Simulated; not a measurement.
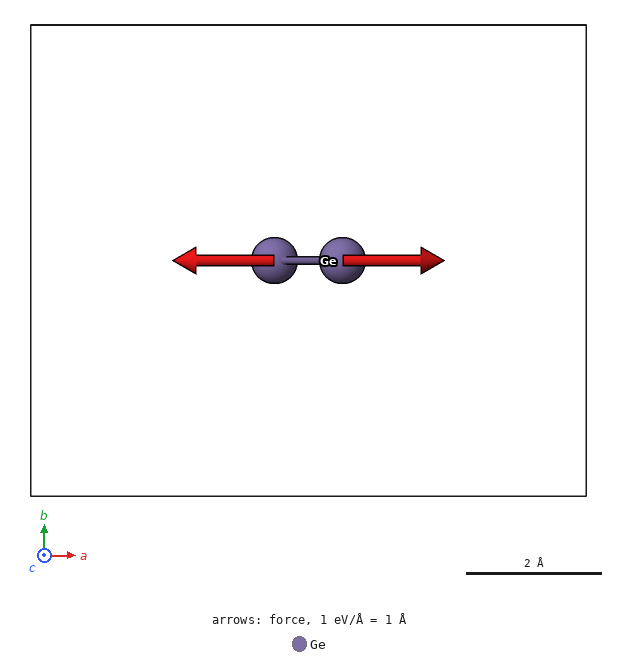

Starting geometry of a wire of composition Ge with the computed forces as red arrows. Style: ball-and-stick. Shown: the 2 repeat of the cell, with the vacuum cut short, along the c axis.

Case: zigzag chain of atoms.

All numbers below come from DFT PBE, scalar-relativistic, plane waves, PAW.

The input:
```yaml
crystal:
  lattice:
    - [10.0, 0.0, 0.0]
    - [0.0, 9.3, 0.0]
    - [0.0, 0.0, 4.0412807468]
  atoms:
    - { symbol: Ge, position: [0.4494839907, 0.5, 0.0], spin: 0.5 }
    - { symbol: Ge, position: [0.5505160093, 0.5, 0.5], spin: 0.5 }
basis:
  ecutwfc: 420
kpoints:
  mp_grid: { grid: [1, 1, 16] }
hamiltonian:
  xc: pbe
scf:
  occupations: { method: gaussian, width: 0.05 }
output:
  forces: true
  stress: true
  eigenvalues: true
  populations: true
  write_density: true
  write_potential: true
  elf: true
  volumetric_format: npy
magnetization:
  spin_polarized: true
relax:
  adjacent_minimum: "off"
  f_tol: 0.01
  max_steps: 45
  cell: { fix: [a, b, alpha, beta, gamma], stress_tol: 0.03 }
```

Run as
```bash
dft run input.yaml --threads 2 --pin off --max-ram 5120MiB --backend cpu --events-out ev --progress --plain --runs-dir out
```

> What follows when this structure is relaxed?

It isn't relaxed: the largest force vector, on Ge atoms, is 1.53 eV/Å. The atoms end up moving mostly along the starting forces (cosine between the two patterns 1.00). The largest moves relative to the structure's centre, 0.11 Å, are those of Ge1 and Ge2. Along the periodic axis the drawn cell goes c 8.083 → 8.009 Å (−0.9 %). Among the contacts that change: Ge1–Ge2 2.259 → 2.352 Å. Bond angles that change, for instance: Ge2–Ge1–Ge2 126.9° → 116.7°. The energy falls by 0.162 eV per cell of the calculation in 3 accepted moves (4 points after the start). Largest force component: 1.5 eV/Å at the start, 0.001 eV/Å at the end. At 1 point the geometry stayed and the basis and grid were re-selected for the new cell (energy shift of 0.1 meV per cell of the calculation at most each time). The program noted that the starting moments weren't kept.

Timing: a run of the PBE cell relaxation behind this (2 atoms in its input) needed 28 s (wall time) on 2 threads of Arm Neoverse V2, with a peak memory of 0.59 GiB. The host was shared, and the program was a development build.
